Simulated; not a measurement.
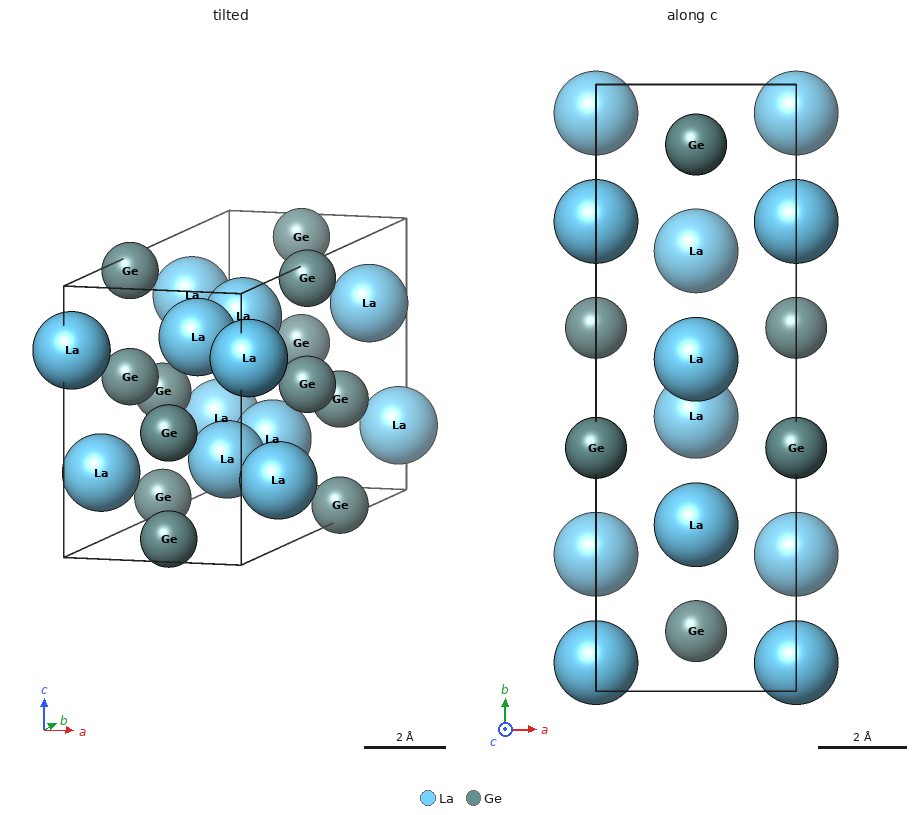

A spheres-only picture of a crystal structure, seen slightly off an axis and along the c axis. The lines enclose the conventional unit cell; boundary atoms appear with their images.

LaGe, space group Cmcm (No. 63), a = 4.587 Å, b = 13.898 Å, c = 6.781 Å, α = 90.00°, β = 90.00°, γ = 90.00°. The model was built from a structure as deposited in the Crystallography Open Database. Earlier steps of the study may have refined or changed the cell and positions. The program was used for an electronic-structure calculation on it.

This one geometry was computed with an electronic-structure code (DFT, plane waves, PAW) at four levels of theory: PBE with spin-orbit coupling, r2SCAN, LDA and PBEsol.

Question: Which level gives the highest pressure at this volume, and what does that say about its equilibrium volume?

Answer: Highest: PBE with spin-orbit coupling (0.0 GPa) and r2SCAN (-0.2 GPa), which points to the largest equilibrium volume. Lowest, with the smallest volume: LDA (-4.6 GPa). Levels within 0.5 GPa of each other can't be told apart.

Question: How does the band gap change with the level of theory?

Answer: All levels give a metal.

Question: Collect the results in a table.

Answer:
| level | cutoff (eV) | k-mesh of the run's cell | gap (eV) | pressure (GPa) |
| --- | --- | --- | --- | --- |
| PBE with spin-orbit coupling | 420 | 8×8×4 | metal | 0.0 |
| r2SCAN | 500 | 8×8×4 | metal | -0.2 |
| LDA | 420 | 8×8×4 | metal | -4.6 |
| PBEsol | 420 | 8×8×4 | metal | -2.9 |

Gaps are taken on the k-mesh, the band path or extra points of each run.

Wall times with 8 atoms in the input: LDA single point, 16 s; PBEsol single point, 18 s; r2SCAN single point, 34 s; PBE single point with spin-orbit coupling, 2.8 min. They ran on 4 threads of Intel Xeon Platinum 8488C (Sapphire Rapids). Launch command: `dft run input.yaml --threads 4 --pin off --max-ram 8192MiB --backend cpu --events-out ev --progress --plain --runs-dir out`. Each time covers all that its run computed. The hosts were shared, so the times are rough. The program was a development build.
